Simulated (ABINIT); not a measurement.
**Single-point calculation of Ti**

The run: single-point calculation of Ti (1 atom in the cell). Method and program: Kohn-Sham DFT of a periodic cell, PBE, JTH PAW PBE v2.0, no spin polarisation (ABINIT 10.8.3).

The structure derives from an entry of the Crystallography Open Database.

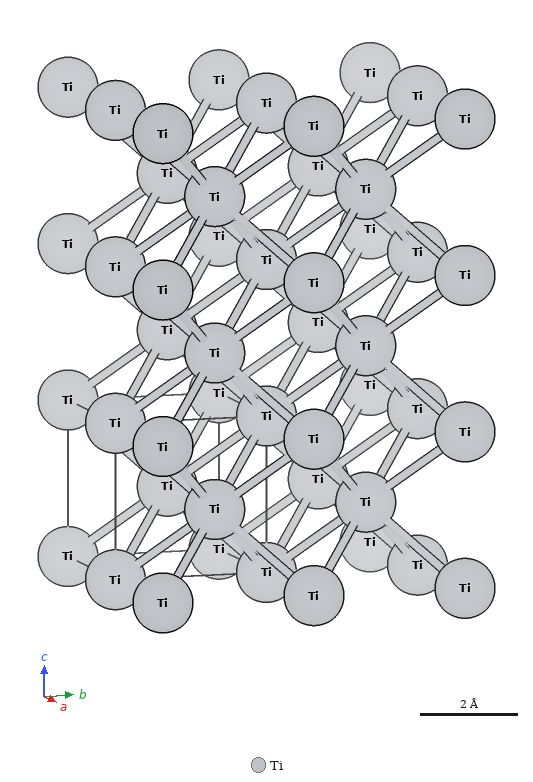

*The structure as given in the input (ball-and-stick view of the cell 2 times as large as that of the calculation, set on its symmetry axes, repeated 2 × 2 × 3, seen slightly off an axis).*

## Key numbers

- outcome: converged
- space group (tolerance 0.01 Å): Im-3m (229)
- electrons treated: 12
- free energy: −1595.8393 eV
- Fermi energy: 7.307 eV
- gap on the k-point mesh: none (metallic)
- pressure: −2.20 GPa
- largest force (length of the vector): under 0.001 eV/Å
- hardware: 1 thread of Arm Neoverse V1, 24 GiB of memory available, shared host
- wall time: 4.7 s
- peak memory: 0.12 GiB

## The input
```
# Pseudopotentials
pp_dirpath "./"
pseudos "Ti.GGA_PBE-JTH.xml"

# Structure
acell 3*1.0 Angstrom
rprim
    -1.6410000000     1.6410000000     1.6410000000
     1.6410000000    -1.6410000000     1.6410000000
     1.6410000000     1.6410000000    -1.6410000000
ntypat 1
znucl 22
natom 1
typat 1
xcart
     0.0000000000     0.0000000000     0.0000000000 Angstrom

# Plane-wave basis
ecut 15.0
pawecutdg 30.0

# k points
kptopt 1
ngkpt 9 9 9
nshiftk 1
shiftk 0.0 0.0 0.0

# Exchange and correlation
ixc 11

# Bands and occupations
nband 10
occopt 3
tsmear 0.05 eV

# SCF cycle
nstep 100
tolvrs 1.0e-9

# Output
iomode 3
prtwf 0
prteig 0
prtebands 0
enunit 1
prtden 1
prtvha 1
prtvclmb 1
prtpot 1
```

Run as:
```bash
abinit run.abi > log 2>&1
```

## Output
```
.Version 10.8.3 of ABINIT
 Symmetries : space group Im -3 m (#229); Bravais cI (body-center cubic)
================================================================================
 Values of the parameters that define the memory need of the present run
     intxc =       0    ionmov =       0      iscf =      17    lmnmax =      18
     lnmax =       6     mgfft =      20  mpssoang =       3    mqgrid =    3001
     natom =       1  nloc_mem =       2    nspden =       1   nspinor =       1
    nsppol =       1      nsym =      48    n1xccc =       1    ntypat =       1
    occopt =       3   xclevel =       2
       mpw =         342          nfft =        8000          nkpt =          35
 PAW method is used; the additional fine FFT grid is defined by:
   mgfftf=        30    nfftf =     27000
================================================================================
================================================================================

--------------------------------------------------------------------------------
------------- Echo of variables that govern the present computation ------------
--------------------------------------------------------------------------------
 -outvars: echo values of preprocessed input variables --------
            acell      1.8897261259E+00  1.8897261259E+00  1.8897261259E+00 Bohr
              amu      4.78800000E+01
             ecut      1.50000000E+01 Hartree
           enunit           1
              ixc          11
         kptrlatt        9    0    0      0    9    0      0    0    9
          kptrlen      4.83404385E+01
            natom           1
            nband          10
            ngfft          20      20      20
          ngfftdg          30      30      30
             nkpt          35
            nstep         100
             nsym          48
           ntypat           1
           occopt           3
        pawecutdg      3.00000000E+01 Hartree
         pawxcdev           0
        prtebands           0
           prteig           0
           prtpot           1
         prtvclmb           1
           prtvha           1
            prtwf           0
            rprim     -1.6410000000E+00  1.6410000000E+00  1.6410000000E+00
                       1.6410000000E+00 -1.6410000000E+00  1.6410000000E+00
                       1.6410000000E+00  1.6410000000E+00 -1.6410000000E+00
          spgroup         229
           tolvrs      1.00000000E-09
           tsmear      1.83746611E-03 Hartree
            typat      1
           useylm           1
            znucl       22.00000

================================================================================

 chkinp: Checking input parameters for consistency.

================================================================================
== DATASET  1 ==================================================================

--- !DatasetInfo
iteration_state: {dtset: 1, }
dimensions: {natom: 1, nkpt: 35, mband: 10, nsppol: 1, nspinor: 1, nspden: 1, mpw: 342, }
cutoff_energies: {ecut:  15.0, pawecutdg:  30.0, }
electrons: {nelect:   1.20000000E+01, charge:   0.00000000E+00, occopt:   3.00000000E+00, tsmear:   1.83746611E-03, }
meta: {optdriver: 0, ionmov: 0, optcell: 0, iscf: 17, paral_kgb: 0, }
...

 Exchange-correlation functional for the present dataset will be:
  GGA: Perdew-Burke-Ernzerhof functional - ixc=11
  J.P.Perdew, K.Burke, M.Ernzerhof, PRL 77, 3865 (1996)

 Real(R)+Recip(G) space primitive vectors, cartesian coordinates (Bohr,Bohr^-1):
 R(1)= -3.1010406  3.1010406  3.1010406  G(1)=  0.0000000  0.1612362  0.1612362
 R(2)=  3.1010406 -3.1010406  3.1010406  G(2)=  0.1612362  0.0000000  0.1612362
 R(3)=  3.1010406  3.1010406 -3.1010406  G(3)=  0.1612362  0.1612362  0.0000000
 Unit cell volume ucvol=  1.1928404E+02 bohr^3
 Angles (23,13,12)=  1.09471221E+02  1.09471221E+02  1.09471221E+02 degrees

 Coarse grid specifications (used for wave-functions):

 getcut: wavevector=  0.0000  0.0000  0.0000  ngfft=  20  20  20
         ecut(hartree)=     15.000   => boxcut(ratio)=   2.14109

 Fine grid specifications (used for densities):

 getcut: wavevector=  0.0000  0.0000  0.0000  ngfft=  30  30  30
         ecut(hartree)=     30.000   => boxcut(ratio)=   2.26531

 getcut : COMMENT -
  Note that boxcut > 2.2 ; recall that boxcut=Gcut(box)/Gcut(sphere) = 2
  is sufficient for exact treatment of convolution.
  Such a large boxcut is a waste : you could raise ecut
  e.g. ecut=   38.487182 Hartrees makes boxcut=2

--- Pseudopotential description ------------------------------------------------
- pspini: atom type   1  psp file is ./Ti.GGA_PBE-JTH.xml
 Pseudopotential format is: paw10
 basis_size (lnmax)=  6 (lmn_size= 18), orbitals=   0   0   1   1   2   2
 Spheres core radius: rc_sph= 2.30802695
 Shapefunction is BESSEL type: shapef(r,l)=aa(1,l)*jl(q(1,l)*r)+aa(2,l)*jl(q(2,l)*r)
 Radius for shape functions =  2.01037111
 Compensation charge density is not taken into account in XC energy/potential

   3.05946380E+02                                ecore*ucvol(ha*bohr**3)
--------------------------------------------------------------------------------

================================================================================

--- !BeginCycle
iteration_state: {dtset: 1, }
solver: {iscf: 17, nstep: 100, nline: 4, wfoptalg: 10, }
tolerances: {tolvrs: 1.00E-09, }
...

     iter   Etot(hartree)      deltaE(h)  residm     nres2
 ETOT  1  -57.838740927785    -5.784E+01 5.872E+00 5.390E+00
 ETOT  2  -58.653722449830    -8.150E-01 1.502E-01 2.185E+00
 ETOT  3  -58.645606562850     8.116E-03 5.311E-02 5.138E-02
 ETOT  4  -58.645983639369    -3.771E-04 1.809E-03 8.854E-03
 ETOT  5  -58.646011527597    -2.789E-05 2.073E-04 8.259E-06
 ETOT  6  -58.646012350427    -8.228E-07 2.061E-05 2.035E-06
 ETOT  7  -58.646012428308    -7.788E-08 4.217E-06 3.042E-07
 ETOT  8  -58.646012428138     1.692E-10 1.487E-06 8.407E-08
 ETOT  9  -58.646012427862     2.761E-10 2.173E-07 5.834E-10

 At SCF step    9       nres2   =  5.83E-10 < tolvrs=  1.00E-09 =>converged.

 Cartesian components of stress tensor (hartree/bohr^3)
  sigma(1 1)=  7.49248250E-05  sigma(3 2)=  0.00000000E+00
  sigma(2 2)=  7.49248250E-05  sigma(3 1)=  0.00000000E+00
  sigma(3 3)=  7.49248250E-05  sigma(2 1)=  0.00000000E+00

--- !ResultsGS
iteration_state: {dtset: 1, }
comment   : Summary of ground state results
lattice_vectors:
- [ -3.1010406,   3.1010406,   3.1010406, ]
- [  3.1010406,  -3.1010406,   3.1010406, ]
- [  3.1010406,   3.1010406,  -3.1010406, ]
lattice_lengths: [   5.37116,    5.37116,    5.37116, ]
lattice_angles: [109.471, 109.471, 109.471, ] # degrees, (23, 13, 12)
lattice_volume:   1.1928404E+02
convergence: {deltae:  2.761E-10, res2:  5.834E-10, residm:  2.173E-07, diffor: null, }
etotal    :  -5.86460124E+01
entropy   :   0.00000000E+00
fermie    :   2.68530672E-01
cartesian_stress_tensor: # hartree/bohr^3
- [  7.49248250E-05,   0.00000000E+00,   0.00000000E+00, ]
- [  0.00000000E+00,   7.49248250E-05,   0.00000000E+00, ]
- [  0.00000000E+00,   0.00000000E+00,   7.49248250E-05, ]
pressure_GPa:  -2.2044E+00
xred      :
- [  0.0000E+00,   0.0000E+00,   0.0000E+00, Ti]
cartesian_forces: # hartree/bohr
- [ -0.00000000E+00,  -0.00000000E+00,  -0.00000000E+00, ]
force_length_stats: {min:   0.00000000E+00, max:   0.00000000E+00, mean:   0.00000000E+00, }
...

 Integrated electronic density in atomic spheres:
 ------------------------------------------------
 Atom  Sphere_radius  Integrated_density
    1        2.30803         10.14655465

================================================================================

 ----iterations are completed or convergence reached----

 Mean square residual over all n,k,spin=   66.063E-11; max=  21.727E-08
 reduced coordinates (array xred) for    1 atoms
       0.000000000000      0.000000000000      0.000000000000
 rms dE/dt=  0.0000E+00; max dE/dt=  0.0000E+00; dE/dt below (all hartree)
    1       0.000000000000      0.000000000000      0.000000000000

 cartesian coordinates (angstrom) at end:
    1      0.00000000000000     0.00000000000000     0.00000000000000

 cartesian forces (hartree/bohr) at end:
    1     -0.00000000000000    -0.00000000000000    -0.00000000000000
 frms,max,avg= 0.0000000E+00 0.0000000E+00   0.000E+00  0.000E+00  0.000E+00 h/b

 cartesian forces (eV/Angstrom) at end:
    1     -0.00000000000000    -0.00000000000000    -0.00000000000000
 frms,max,avg= 0.0000000E+00 0.0000000E+00   0.000E+00  0.000E+00  0.000E+00 e/A
 length scales=  1.889726125908  1.889726125908  1.889726125908 bohr
              =  1.000000000000  1.000000000000  1.000000000000 angstroms
 Fermi (or HOMO) energy (eV) =   7.30709   Average Vxc (eV)= -10.94919
 Eigenvalues (   eV  ) for nkpt=  35  k points:
 kpt#   1, nband= 10, wtk=  0.00137, kpt=  0.0000  0.0000  0.0000 (reduced coord)
 -49.24052  -25.12904  -25.12904  -25.12904    1.37840    8.26187    8.26187    8.26187
   9.98801    9.98801
 prteigrs : prtvol=0 or 1, do not print more k-points.

--- !EnergyTerms
iteration_state     : {dtset: 1, }
comment             : Components of total free energy in Hartree
kinetic             :  7.71909687121115E+00
hartree             :  1.16270215377803E+01
xc                  : -3.22304271027648E+00
Ewald energy        : -4.22478845776220E+01
psp_core            :  2.56485596893871E+00
local_psp           : -3.48953989479857E+01
PAW spherical_terms : -1.89789514466734E-01
internal            : -5.86451413724208E+01
'-kT*entropy'       : -8.56562968842922E-04
total_energy        : -5.86459979353897E+01
total_energy_eV     : -1.59583890160089E+03
...

--- !EnergyTermsDC
iteration_state     : {dtset: 1, }
comment             : '"Double-counting" decomposition of free energy'
band_energy         : -8.34433018615152E+00
Ewald energy        : -4.22478845776220E+01
psp_core            :  2.56485596893871E+00
xc_dc               : -1.12574080722356E+01
PAW spherical_terms :  6.39611002176869E-01
internal            : -5.86451558648935E+01
'-kT*entropy'       : -8.56562968842922E-04
total_energy_dc     : -5.86460124278624E+01
total_energy_dc_eV  : -1.59583929596116E+03
...

--- !EnergyTermsWithPAWCore
iteration_state     : {dtset: 1, }
comment             : 'Components of total free energy, including PAW core contributions'
Total energy        : -8.53806035893216E+02
Total energy DC     : -8.53806050385688E+02
Total energy (eV)   : -2.32332458218402E+04
Total energy DC (eV): -2.32332462162005E+04
...

 Cartesian components of stress tensor (hartree/bohr^3)
  sigma(1 1)=  7.49248250E-05  sigma(3 2)=  0.00000000E+00
  sigma(2 2)=  7.49248250E-05  sigma(3 1)=  0.00000000E+00
  sigma(3 3)=  7.49248250E-05  sigma(2 1)=  0.00000000E+00

-Cartesian components of stress tensor (GPa)         [Pressure= -2.2044E+00 GPa]
- sigma(1 1)=  2.20436446E+00  sigma(3 2)=  0.00000000E+00
- sigma(2 2)=  2.20436446E+00  sigma(3 1)=  0.00000000E+00
- sigma(3 3)=  2.20436446E+00  sigma(2 1)=  0.00000000E+00

== END DATASET(S) ==============================================================
================================================================================

 -outvars: echo values of variables after computation  --------
            acell      1.8897261259E+00  1.8897261259E+00  1.8897261259E+00 Bohr
           etotal     -5.8646012428E+01
            fcart     -0.0000000000E+00 -0.0000000000E+00 -0.0000000000E+00
            rprim     -1.6410000000E+00  1.6410000000E+00  1.6410000000E+00
                       1.6410000000E+00 -1.6410000000E+00  1.6410000000E+00
                       1.6410000000E+00  1.6410000000E+00 -1.6410000000E+00
           strten      7.4924825004E-05  7.4924825004E-05  7.4924825004E-05
                       0.0000000000E+00  0.0000000000E+00  0.0000000000E+00
 Calculation completed.
```
